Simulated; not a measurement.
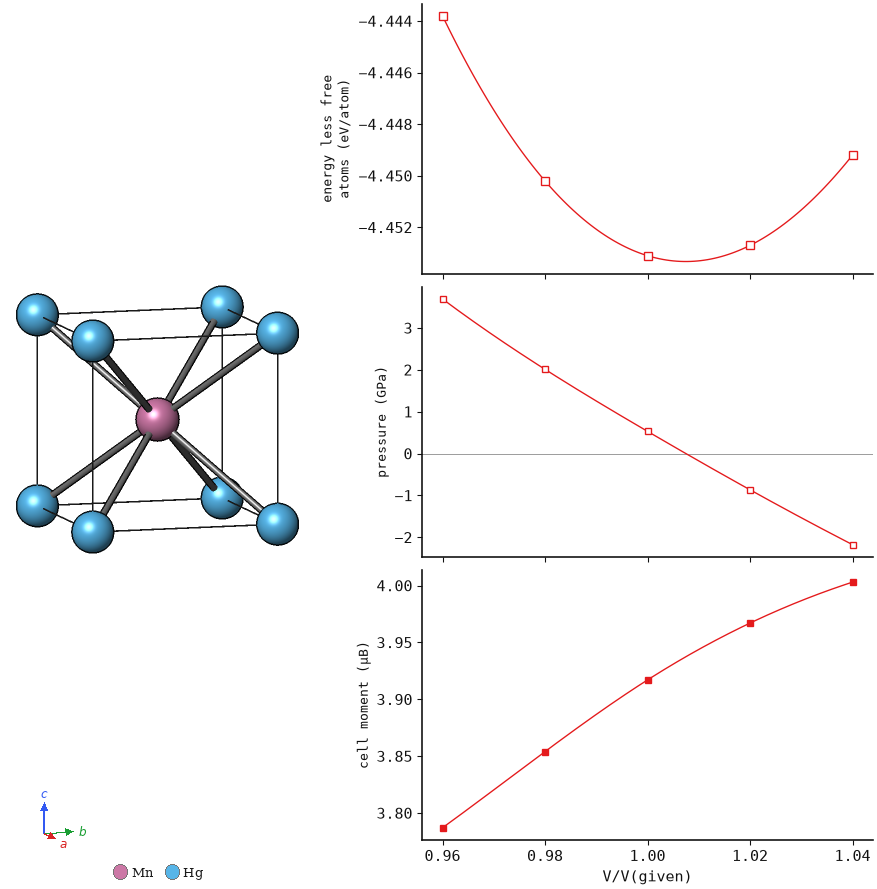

Plotted: energy less free atoms, pressure and cell moment against V/V(given) for MnHg, space group Pm-3m (No. 221). The conventional cell is drawn beside the plot.

Starting cell:
```
CELL_PARAMETERS angstrom
3.31500 0.00000 0.00000
0.00000 3.31500 0.00000
0.00000 0.00000 3.31500
ATOMIC_POSITIONS crystal
Mn 0.50000 0.50000 0.50000
Hg 0.00000 0.00000 0.00000
```

Calculation: periodic Kohn-Sham DFT of a crystal at fixed atoms, scaled to the stated factor times the given cell; pressure positive in compression, energy less spherical unpolarised free atoms. Level: PBE, collinear spin, no spin-orbit coupling. The state reached is ferromagnetic.

- method: all-electron LAPW
- relativity: scalar
- k mesh: 11×11×11
- occupations: Fermi–Dirac
- smearing width: 0.08 eV
- basis error target: 0.25 (meV/atom)
- nucleus: Gaussian

V(given) is 18.21 Å³/atom.

What equilibrium volume and bulk modulus follow from the curve?

Answer. A third-order Birch–Murnaghan fit gives V0 = 18.35 Å³/atom, B0 = 71.4 GPa.

Read off the course of the pressure.

Answer. It falls from 3.692 GPa at V/V(given) 0.96 to −2.175 GPa at 1.04, and changes sign near 1.01.

Read off the course of the cell moment.

Answer. It rises from 3.787 μB at V/V(given) 0.96 to 4.003 μB at 1.04.

Note: no spin-orbit coupling on heavy atoms.

Timing: 5 timed runs behind this (inputs of 2 atoms) needed 70 to 90 s of wall time each (median 72 s), on one thread (processor not recorded). The program was a development build.
